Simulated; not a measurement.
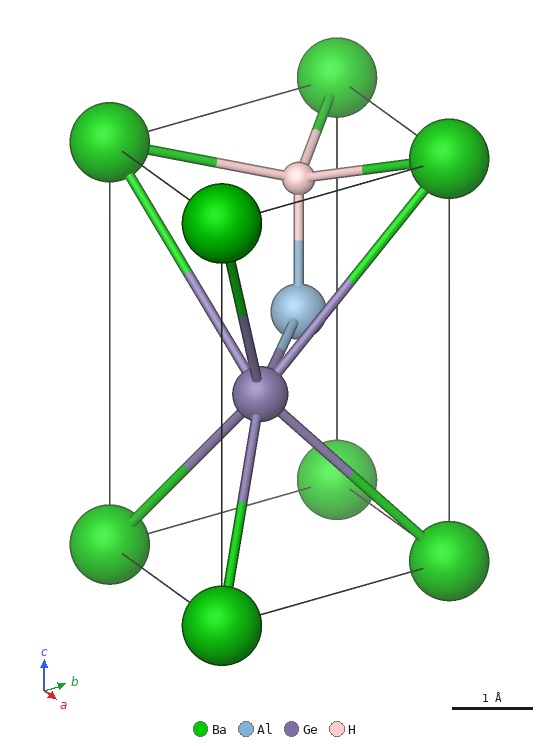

Ball-and-stick drawing of the structure, looking slightly off an axis. The conventional unit cell is outlined; an atom on or near a face, edge or corner is repeated at each equivalent position. Cell: a = 4.33 Å, b = 4.33 Å, c = 5.20 Å, α = 90.00°, β = 90.00°, γ = 120.00°.

Shown is a measured structure from the Crystallography Open Database, scaled to 99.0 % of the listed volume, as it stood before any relaxation. The program was used for an electronic-structure calculation on it.

> Notes on the structure:

The stoichiometry is BaAlGeH. The symmetry is that of P3m1 (No. 156), on a primitive hexagonal lattice. In the cell are 1 Ba, 1 Al, 1 Ge, 1 H, which makes 1 formula unit. Around each Al lie three Ge and one H in a distorted tetrahedral arrangement (about 2.5 Å to Ge, 1.7 Å to H). The Ge atoms are each bonded to six Ba and three Al (about 3.4 to 3.8 Å to Ba, 2.5 Å to Al). The neighbours of H are three Ba and one Al in a distorted tetrahedral arrangement (about 2.6 Å to Ba, 1.7 Å to Al). With all bonds counted the structure is a three-dimensional framework. Leaving out the bonds to Ba, what remains is AlGeH layers parallel to (001).

Level of theory and settings: DFT, PAW plane waves, r2SCAN, wavefunction cutoff 500 eV, k-points about 0.24 Å⁻¹ apart, Fermi-Dirac smearing of 0.024 eV, no spin polarisation.

> Classify it as metallic or gapped, with the value.

A semiconductor at this level, with a gap of 1.16 eV on the k-mesh.

> What net charge does each kind of atom have (Bader)?

Ba +1.29 e; Al +1.76 e; Ge -2.24 e; H -0.82 e.

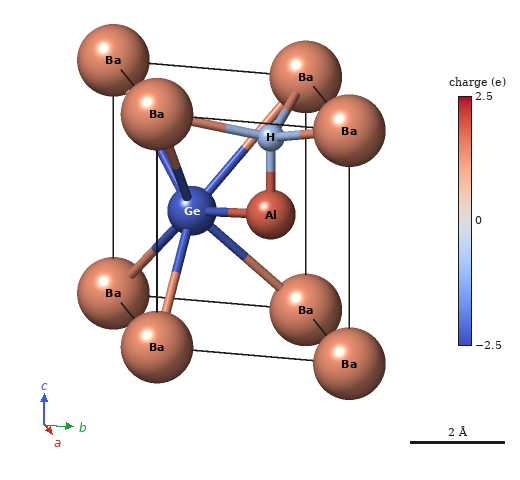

The atoms coloured by those charges. The run's cell of 4 atoms is drawn, so axes and origin can differ from the first picture.

> Are forces and stress small enough to call this relaxed?

No. The largest force is 0.03 eV/Å. The pressure is 0.9 GPa, so the cell would expand.

Run time: the run behind this (4 atoms in its input) took 1.7 min on one thread (processor not recorded). The program was a development build.
